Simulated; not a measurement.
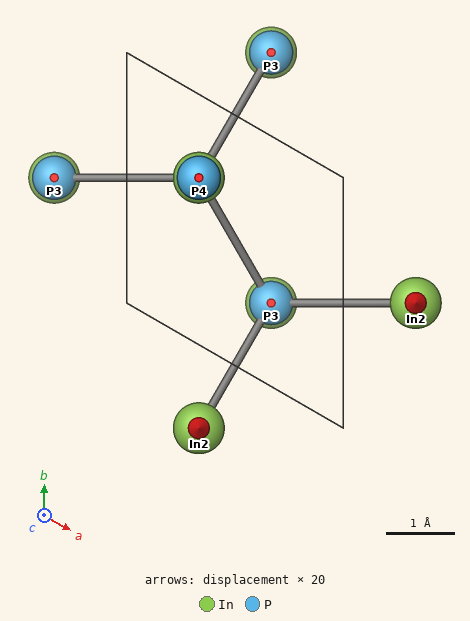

This is a relaxation of crystalline InP (set up in P6_3mc). The starting structure is drawn; red arrows show the displacements (the part carried along by the change of the cell is left out), magnified 20 times.

A ball-and-stick model of the cell of the calculation, seen along the c axis.

Case: relaxed at 60 GPa.

Theory: DFT PBE, scalar-relativistic, plane waves, PAW. Set-up: plane-wave cutoff 420 eV; k-point mesh 12 × 12 × 6; occupations gaussian; smearing width 0.02 eV; target pressure 60 GPa; no spin polarisation; cell and atoms relaxed; force threshold 0.008 eV/Å; at most 50 steps.

### What did the optimiser do to the structure, and how much energy did it gain?

The largest moves relative to the cell, 0.061 Å, are those of In and P atoms. By element the largest moves are P 0.061 Å, In 0.061 Å. Cell: a = b 3.720 → 3.561 Å (−4.3 %), c 6.205 → 6.373 Å (+2.7 %). Volume −5.9 %. Among the contacts that change: In–P 2.293 → 2.233 Å, In–P 2.295 → 2.266 Å. Bond angles that change, for instance: In–P–In 108.3° → 103.6°, P–In–P 108.3° → 103.6°, In–P–In 110.7° → 114.9°. The space group stays P6_3mc (No. 186). The energy rises by 360 meV per atom in 6 accepted moves (7 points after the start). With the target pressure of 60 GPa, the enthalpy E + pV changes by −50.9 meV per atom. The largest force component goes from 0.068 to 0.0014 eV/Å. Pressure: 46.31 GPa at the start and 59.99 GPa at the end. The SCF was repeated once at an unchanged geometry on a basis and grid sized afresh for the cell, which shifted the energy by 0.4 meV per atom at most. The run took 3 min on 1 thread of Arm Neoverse N1 (shared host), peak memory 0.38 GiB.
